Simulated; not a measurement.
Cell and atoms:

```cif
data_structure
_symmetry_space_group_name_H-M 'P 1'
_symmetry_Int_Tables_number 1
_cell_length_a 3.4336
_cell_length_b 3.4336
_cell_length_c 5.3269
_cell_angle_alpha 90.000
_cell_angle_beta 90.000
_cell_angle_gamma 90.000
_cell_volume 62.80
loop_
_atom_site_label
_atom_site_type_symbol
_atom_site_fract_x
_atom_site_fract_y
_atom_site_fract_z
_atom_site_occupancy
Hf1 Hf 0.50000 0.50000 0.50000 1
Hf2 Hf 0.00000 0.00000 0.00000 1
O1 O 0.00000 0.50000 0.69810 1
O2 O 0.50000 0.00000 0.80190 1
O3 O 0.50000 0.00000 0.30190 1
O4 O 0.00000 0.50000 0.19810 1
```

Interpret the file: composition, symmetry and coordination.

Answer. Composition: HfO₂. Space group P4_2/nmc (No. 137), lattice primitive tetragonal. With Z = 2, the cell contains 2 Hf, 4 O. The coordination shell of Hf holds eight O in a distorted cubic arrangement at 2.02 to 2.35 Å. O is surrounded by four Hf in a distorted tetrahedral arrangement at 2.02 to 2.35 Å. Some metal-metal contacts may not be counted. The bonds build a three-dimensional framework.

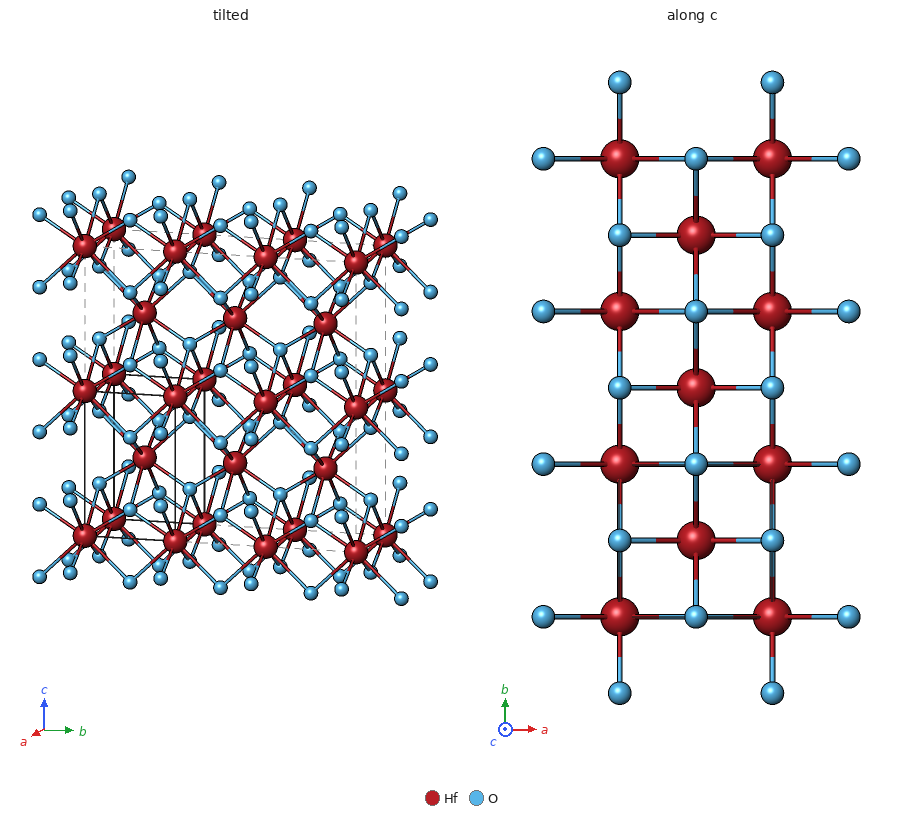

The figure gives a ball-and-stick picture of the atoms, viewed slightly off an axis and along the c axis. The drawing covers 1×3×2 cells, and the solid lines enclose one conventional unit cell. A few atoms beyond the faces are included.

The cell started as a structure listed in the Materials Project. The cell was then strained or its atoms displaced on purpose. It went into a calculation with the program.

At this level of theory the cell isn't at rest (compressed, at 18 GPa), so its distances can differ from those at equilibrium, the more so the softer the solid.

The r2SCAN single point behind this (6 atoms in its input) needed 8.8 s of wall time on 2 threads of AMD EPYC 7R13 (Zen 3), with a peak memory of 0.7 GiB. The command was `dft run input.yaml --threads 2 --pin off --max-ram 29491MiB --backend cpu --events-out ev --progress --plain --runs-dir out`. The host was shared, so the time is rough. The program was a development build.
